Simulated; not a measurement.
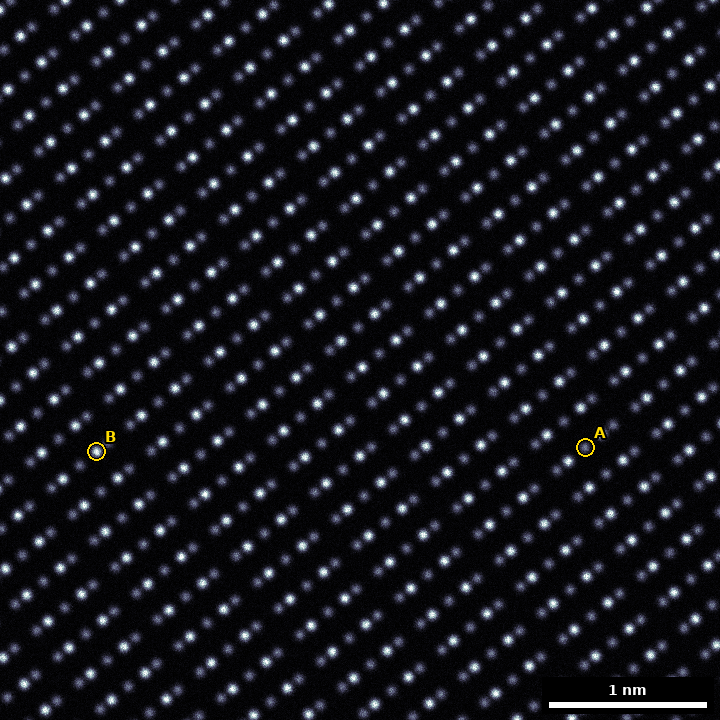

Z-contrast image of Sn3Pt2 (P6_3/mmc, No. 194) along [210]. Simulated incoherent Z contrast: every atom adds Z^1.7 spread by a probe of 0.50 Å full width; channelling and multiple scattering are left out. Shot noise was added. Structure used: the end point of a relaxation (final pressure about 5 GPa) with DFT, PAW plane waves, r2scan.

```cif
data_structure
_symmetry_space_group_name_H-M 'P6_3/mmc'
_symmetry_Int_Tables_number 194
_cell_length_a 4.3118
_cell_length_b 4.3118
_cell_length_c 12.9109
_cell_angle_alpha 90.000
_cell_angle_beta 90.000
_cell_angle_gamma 120.000
_cell_volume 207.87
loop_
_atom_site_label
_atom_site_type_symbol
_atom_site_symmetry_multiplicity
_atom_site_Wyckoff_symbol
_atom_site_fract_x
_atom_site_fract_y
_atom_site_fract_z
_atom_site_occupancy
Sn1 Sn 2 b 0.00000 0.00000 0.75000 1
Pt1 Pt 4 f 0.33333 0.66667 0.64297 1
Sn2 Sn 4 f 0.33333 0.66667 0.42899 1
```

Question: Which atoms make up the marked columns?

Answer: A: Sn (1 Sn per 7.47 Å along the beam; about 45 % of the brightest peak). B: Pt (1 Pt per 7.47 Å along the beam; the brightest kind). Brightness is counted from the darkest point of the image.

Timing: a run of the calculation behind this (10 atoms in its input) took 2.8 min of wall time on 2 threads of Intel Xeon Platinum 8488C (Sapphire Rapids), with a peak memory of 1.3 GiB. The command was `dft run input.yaml --threads 2 --pin off --max-ram 3584MiB --backend cpu --events-out ev --progress --plain --runs-dir out`. The host was shared with other jobs. The program was a development build.
